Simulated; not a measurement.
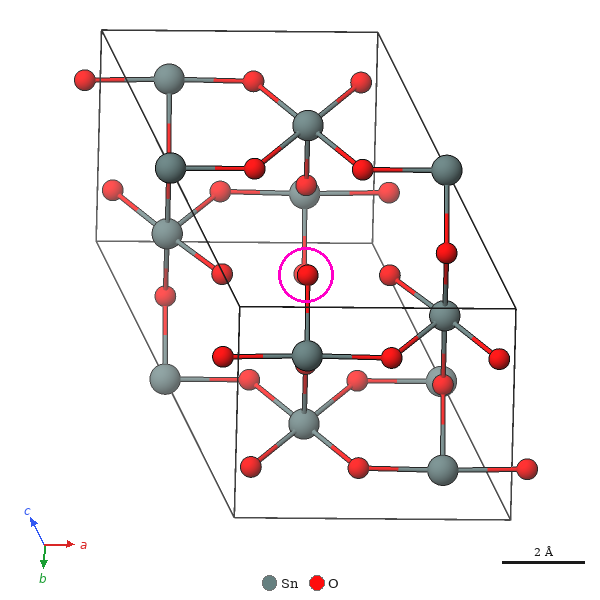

We look at a ball-and-stick model of the crystal from a general direction. Atoms at the boundary of the supercell (the box) are drawn once for each face, edge or corner they touch. The host is SnO2, in a cell of 24 sites, and the cell carries a charge of -4. A ring marks the defect's site.

Which defect is modelled here, and what are its neighbours?

A tin vacancy. Around the empty site lie six O at about 2.0 to 2.2 Å.

Computational set-up: DFT PBEsol, scalar-relativistic, plane waves, PAW, plane waves up to 420 eV, 3×3×3 k-points, Gaussian smearing of 0.02 eV, collinear spins.

Does the cell have a net magnetic moment?

No net moment in this solution.

The atoms were relaxed in the host's cell with DFT PBEsol, scalar-relativistic, plane waves, PAW.

Run time: the PBEsol relaxation behind this (23 atoms in its input) took 2.3 min of wall time on 8 threads of Arm Neoverse V1, with a peak memory of 2 GiB. The machine was shared with other jobs. The program was a development build.
